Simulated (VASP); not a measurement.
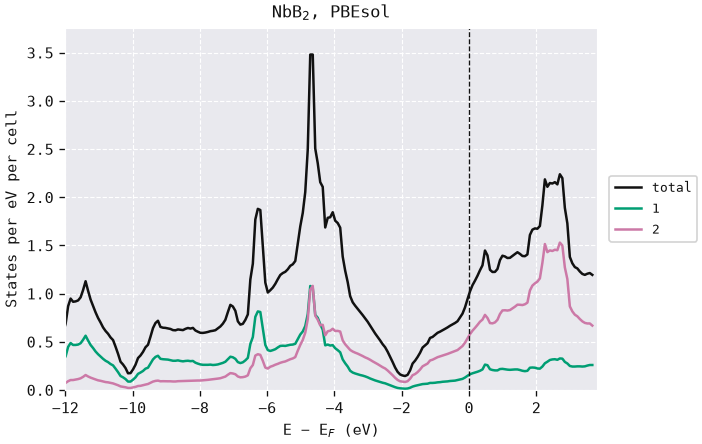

Density of states. Energies are counted from the Fermi level. The partial curves are projected inside the PAW spheres; the rest of the total lies in parts that aren't drawn and between the spheres.

The material is AlB2-type NbB$_{2}$, space group P6/mmm (No. 191), 3 atoms in the cell; a = 3.113 Å, c = 3.265 Å (hexagonal axes).

Method: PBEsol, VASP PAW PBE potentials, release 64 (Nb_sv, B), no spin polarisation, no spin-orbit coupling, 15×15×14 k mesh in the self-consistent step, 520 eV cutoff, Gaussian smearing of 0.1 eV (VASP 6.6.1).

Assign each number in the legend. The candidates: B, Nb.

Answer. 1 is B; 2 is Nb.

What is the density of states at the Fermi level?

Answer. It is a metal. The density of states at the Fermi level is about 0.97 per eV and cell (mean within 0.25 eV), or 0.32 per atom.

The density of states was taken on a 23×23×21 mesh with the tetrahedron method. The PAW data sets were made with another functional. The cell was derived from a database entry in an earlier step, so it needn't be the measured one.

The VASP run behind this (3 atoms in its input) needed 3 min on one MPI rank of Intel Xeon 6975P-C (Granite Rapids). The command was `mpirun -np 1 vasp_std > vasp.out`. The host was shared, so the time is rough.
